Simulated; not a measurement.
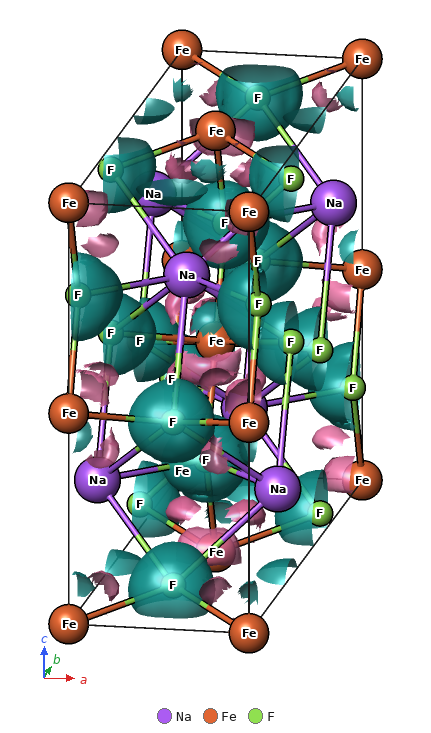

*NaFeF$_{3}$. Deformation density (self-consistent density less superposed neutral spherical atoms): teal surfaces at +0.08 and pink ones at −0.08 e/Å³, in the conventional cell seen slightly off an axis (the regions close to the nuclei are left out). Cores are masked to 1.0 Å (Na), 0.9 Å (Fe) and 0.6 Å (F).*

Space group Cmcm; not relaxed (largest force 0.5 eV/Å); the calculation finds a residual pressure of about 5 GPa at this fixed cell; spin-polarised. Net moment 8.0 μB in the 10-atom cell of the calculation; other magnetic orders weren't tried. Effective Hubbard U: 5.3 eV on Fe d. Another magnetic order may lie lower.

Computed with DFT PBE+U, scalar-relativistic, plane waves, PAW.

Core electrons are frozen (PAW), so the fields are smoothed inside the atomic spheres.

What does the deformation density say about the bonding?

F–Fe (2.05 Å): Δρ is −0.010 e/Å³ at the midpoint (close to a masked core, so read it with care).
F–Na (2.28 Å): Δρ is +0.008 e/Å³ at the midpoint (close to a masked core, so read it with care).
Na–Na (3.14 Å): Δρ is −0.02 e/Å³ at the midpoint.
Fe–Fe (3.14 Å): Δρ is −0.03 e/Å³ at the midpoint.
Over the whole cell, outside the masked cores, the largest gain lies at the edge of the masked core of F, and the largest loss lies at the edge of the masked core of Fe.
In all about 0.23 e an atom is rearranged against the free atoms.
Bader charges: Na +0.90, Fe +1.55 and F −0.82 e.

Caution: this solution isn't shown to be the electronic ground state.

The run behind this (10 atoms in its input) took 8.2 min of wall time on 2 threads of Arm Neoverse N1, with a peak memory of 2.8 GiB. Command: `dft run input.yaml --threads 2 --pin off --max-ram 4096MiB --backend cpu --events-out ev --progress --plain --runs-dir out`. The host was shared, so the time is rough. The program was a development build.
